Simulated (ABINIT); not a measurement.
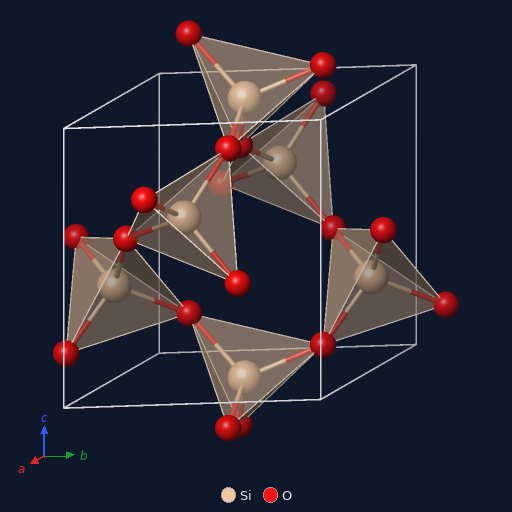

System: SiO₂, space group P3_121 (No. 152). The picture shows the conventional cell.

The given structure:
```
Si O
1.0
     4.91497    0.00000    0.00000
    -2.45748    4.25649    0.00000
     0.00000    0.00000    5.43130
Si O
3 6
Direct
  0.46891 0.00000 0.33333
  0.00000 0.46891 0.66667
  0.53109 0.53109 0.00000
  0.85583 0.58661 0.88178
  0.73078 0.14417 0.54844
  0.41339 0.26922 0.21511
  0.14417 0.73078 0.45156
  0.58661 0.85583 0.11822
  0.26922 0.41339 0.78489
```

Computed with ABINIT 10.8.3: plane-wave DFT, no spin polarisation; energies at scaled volumes of the given cell, shape and fractions fixed, counted from the fit's minimum, third-order Birch-Murnaghan fit. Level: PBE.

k mesh 6×6×5; occupations Fermi–Dirac; smearing width 0.05 eV; potentials JTH PAW PBE v2.0; wave cutoff 625.9 eV; program settings ecut fine grid 1224.51 eV.

Predict the energy against volume. The volume takes the values 11.87, 12.12, 12.37, 12.62, 12.88, 13.13, 13.38 Å³/atom.

A third-order Birch–Murnaghan fit gives V0 = 12.88 Å³/atom, B0 = 183 GPa and B′ = 4.1. The energy is 51.71 meV/atom at volume 11.87 Å³/atom and 10.65 meV/atom at 13.38 Å³/atom; the lowest computed point is at volume 12.88 Å³/atom (0.00 meV/atom).

| volume (Å³/atom) | energy (meV/atom) |
| --- | --- |
| 11.87 | 51.71 |
| 12.12 | 28.04 |
| 12.37 | 12.00 |
| 12.62 | 2.88 |
| 12.88 | 0.00 |
| 13.13 | 2.77 |
| 13.38 | 10.65 |

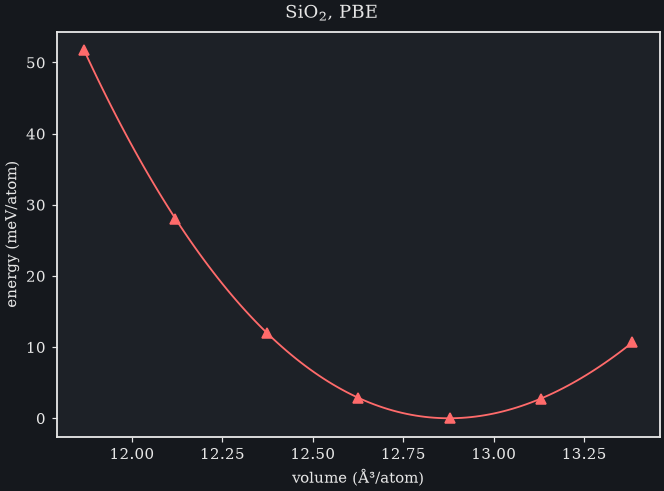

Limits of the calculation: pressures at fixed basis lie under the slope of the energies; the atomic fractions, and in a volume scan the shape, are frozen while scaling, which makes layered, chain and framework solids too stiff.

Run time: the PBE equation of state behind this (9 atoms in its input) took 17 min of wall time on one thread of Arm Neoverse V2. The command was `abinit run.abi > log 2>&1`. The host was shared, so the time is rough.
